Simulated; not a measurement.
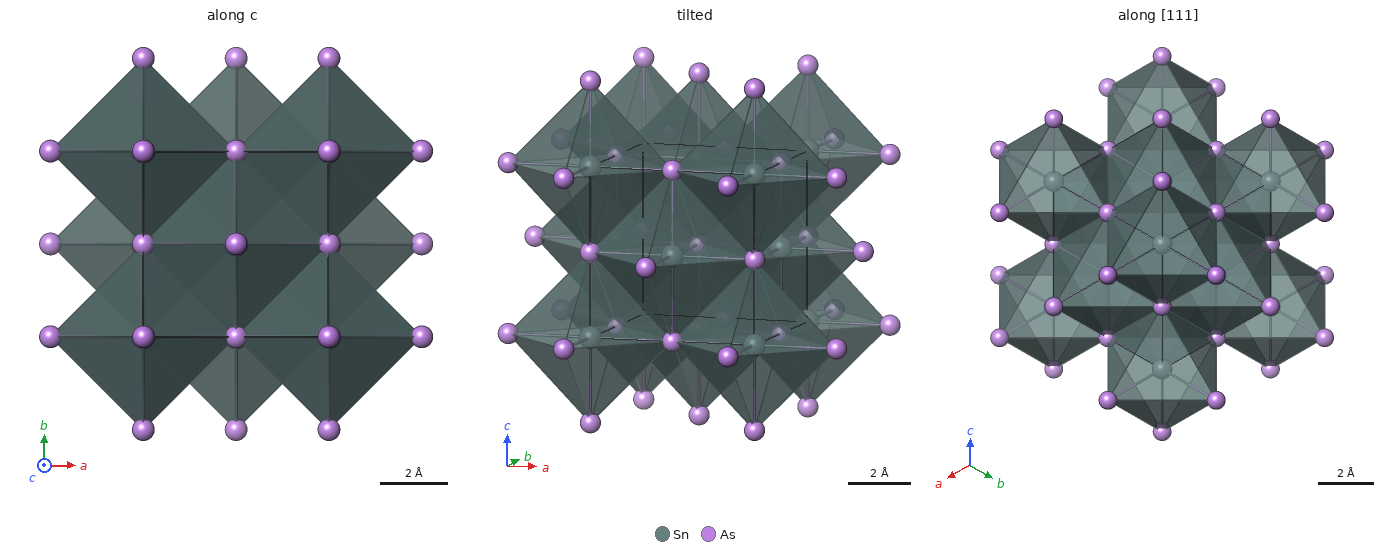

Polyhedral representation of a periodic structure, projected along the c axis, slightly off an axis and along [111]. The wireframe shows the conventional unit cell. A few atoms beyond the faces are included. Cell: a = 5.576 Å, b = 5.576 Å, c = 5.576 Å, α = 90.00°, β = 90.00°, γ = 90.00°.

What is this?

The stoichiometry is SnAs. It is face-centred cubic, space group Fm-3m (No. 225). The arrangement is known as rock salt (NaCl type). With Z = 4, the cell contains 4 Sn, 4 As. The polyhedra are SnAs6 octahedra; they share corners and edges. Each Sn atom is coordinated by six As in an octahedral arrangement at about 2.8 Å. Each As atom has six Sn in an octahedral arrangement at about 2.8 Å around it. The bonds build a three-dimensional framework.

It derives from a structure as deposited in the Crystallography Open Database. The cell was then strained or its atoms displaced on purpose. It went into a calculation with the program.

At this level of theory the cell isn't at rest (compressed, at 10 GPa), so its distances can differ from those at equilibrium, the more so the softer the solid.

Cost: the PBE single point behind this (2 atoms in its input) took 4.4 s (wall time) on one thread (processor not recorded). Command: `dft run input.yaml --threads 1 --pin off --max-ram 1331MiB --backend cpu --events-out ev --progress --plain --runs-dir out`. The program was a development build.
